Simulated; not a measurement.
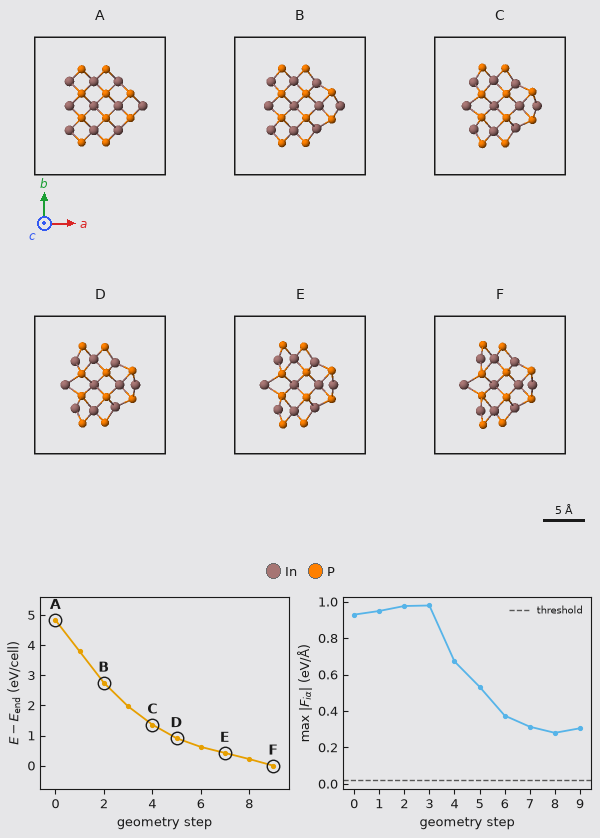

Frames of a relaxation of a wire of composition InP, marked on the history of the run. The picture is a ball-and-stick view of the cell of the calculation, with the vacuum cut short (origin shifted), seen along the c axis.

Case: wire along [0 0 1], 20 atoms a period.

These are results of DFT PBE, scalar-relativistic, plane waves, PAW, not measurements.

Input file:
```yaml
crystal:
  lattice:
    - [17.9, 0.0, 0.0]
    - [0.0, 18.2, 0.0]
    - [0.0, 0.0, 5.9600684264]
  atoms:
    - { symbol: In, position: [0.2502764626, 0.5, 0.0], spin: 0.3 }
    - { symbol: In, position: [0.5832411791, 0.5, 0.0], spin: 0.3 }
    - { symbol: P, position: [0.3335176417, 0.2543927846, 0.75], spin: 0.3 }
    - { symbol: P, position: [0.3335176417, 0.5818690718, 0.75], spin: 0.3 }
    - { symbol: P, position: [0.6664823583, 0.5818690718, 0.75], spin: 0.3 }
    - { symbol: In, position: [0.2502764626, 0.3362618564, 0.5], spin: 0.3 }
    - { symbol: In, position: [0.2502764626, 0.6637381436, 0.5], spin: 0.3 }
    - { symbol: In, position: [0.5832411791, 0.3362618564, 0.5], spin: 0.3 }
    - { symbol: In, position: [0.5832411791, 0.6637381436, 0.5], spin: 0.3 }
    - { symbol: P, position: [0.3335176417, 0.4181309282, 0.25], spin: 0.3 }
    - { symbol: P, position: [0.3335176417, 0.7456072154, 0.25], spin: 0.3 }
    - { symbol: P, position: [0.6664823583, 0.4181309282, 0.25], spin: 0.3 }
    - { symbol: In, position: [0.4167588209, 0.5, 0.5], spin: 0.3 }
    - { symbol: In, position: [0.7497235374, 0.5, 0.5], spin: 0.3 }
    - { symbol: P, position: [0.5, 0.2543927846, 0.25], spin: 0.3 }
    - { symbol: P, position: [0.5, 0.5818690718, 0.25], spin: 0.3 }
    - { symbol: In, position: [0.4167588209, 0.3362618564, 0.0], spin: 0.3 }
    - { symbol: In, position: [0.4167588209, 0.6637381436, 0.0], spin: 0.3 }
    - { symbol: P, position: [0.5, 0.4181309282, 0.75], spin: 0.3 }
    - { symbol: P, position: [0.5, 0.7456072154, 0.75], spin: 0.3 }
basis:
  ecutwfc: 420
kpoints:
  mp_grid: { grid: [1, 1, 6] }
hamiltonian:
  xc: pbe
scf:
  occupations: { method: gaussian, width: 0.05 }
  lower_state_search: "off"
output:
  forces: true
  stress: true
  eigenvalues: true
  populations: true
  write_density: true
  write_potential: true
  elf: true
  volumetric_format: npy
magnetization:
  spin_polarized: true
relax:
  adjacent_minimum: "off"
  f_tol: 0.02
  max_steps: 45
  cell: { fix: [a, b, alpha, beta, gamma], stress_tol: 0.03 }
```

Run as
```bash
dft run input.yaml --threads 4 --pin off --max-ram 11264MiB --backend cpu --events-out ev --progress --plain --runs-dir out
```

> What happens along the run?

The run was cut off at its time limit before it had confirmed the relaxation, so the last structure need not be the relaxed one. The largest moves relative to the centre of the atoms, 1.38 Å, are those of In6 and In7. By element the largest moves are In 1.38 Å, P 0.57 Å. Along the periodic axis the drawn cell goes c 5.960 → 5.893 Å (−1.1 %). Among the contacts that change: In1–P10 2.581 → 2.833 Å, In7–P11 2.581 → 2.388 Å, P12–In14 2.581 → 2.421 Å, P10–In17 2.581 → 2.729 Å. Bond angles that change, for instance: P5–In14–P12 109.5° → 174.6°, P3–In6–P10 109.5° → 168.6°, P4–In1–P10 109.5° → 78.7°. Over 9 geometry steps the energy falls by 4.834 eV per cell of the calculation. Largest force component: 0.93 eV/Å at the start, 0.31 eV/Å at the end. The program noted that the starting moments weren't kept. From step 0 to 2: In atoms move most (0.39 Å), energy −2.082 eV per cell of the calculation. From step 2 to 4: In14 moves most (0.39 Å), energy −1.388 eV per cell of the calculation. From step 4 to 5: In atoms move most (0.20 Å), energy −0.452 eV per cell of the calculation. From step 5 to 7: In atoms move most (0.39 Å), energy −0.488 eV per cell of the calculation. From step 7 to 9: In atoms move most (0.39 Å), energy −0.423 eV per cell of the calculation.

Cost: the PBE cell relaxation behind this (20 atoms in its input) was stopped at its time limit after 27 min of wall time on 4 threads of Intel Xeon Platinum 8259CL (Skylake/Cascade Lake), with a peak memory of 6 GiB. The host was shared with other jobs. The program was a development build.
